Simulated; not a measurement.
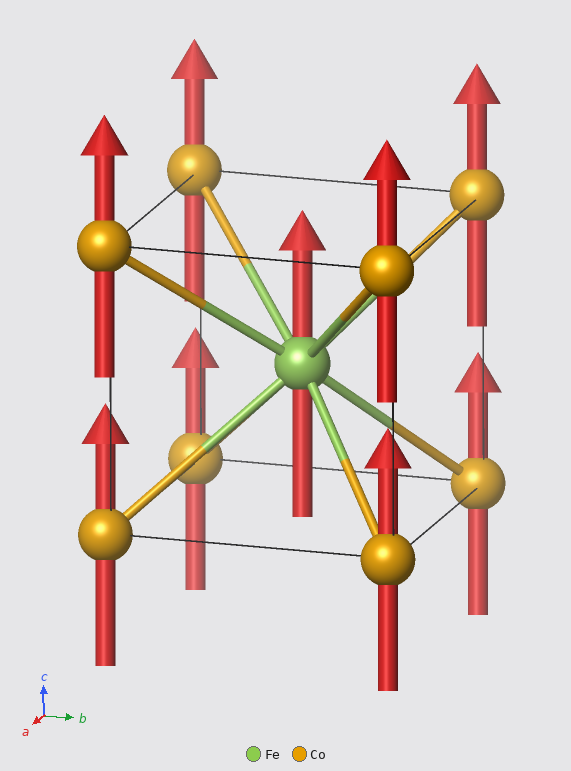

An orthographic ball-and-stick view of the structure, slightly off an axis. The simulation cell is outlined; an atom on or near a face, edge or corner is repeated at each equivalent position. Arrows are the site magnetic moments above 0.25 μB; longer means larger, and red and blue are up and down (without spin-orbit coupling the axis itself is arbitrary).

This is the state reached for FeCo. Electronic-structure method: DFT r2SCAN, scalar-relativistic, plane waves, PAW. Parameters: a kinetic-energy cutoff of 500 eV, k-point mesh 12×12×12, Gaussian smearing of 0.05 eV, collinear spins.

Question: Describe the spin arrangement.

Answer: Ferromagnetic (within this cell). Site moments: 1 Fe +3.1 μB and 1 Co +2.0 μB. The net spin moment of the whole cell is 4.8 μB.

Origin of the cell: a structure as deposited in the Crystallography Open Database. The cell was then strained or its atoms displaced on purpose. It went into a calculation with the program.

At this level of theory the cell isn't at rest (force components up to 1.1 eV/Å), so its distances can differ from those at equilibrium, the more so the softer the solid, and its magnetic state may change on relaxation.

Cost: the r2SCAN single point behind this (2 atoms in its input) needed 98 s of wall time on 4 threads of Arm Neoverse V2, with a peak memory of 1.4 GiB. Command: `dft run input.yaml --threads 4 --pin off --max-ram 7168MiB --backend cpu --events-out ev --progress --plain --runs-dir out`. The host was shared, so the time is rough. The program was a development build.
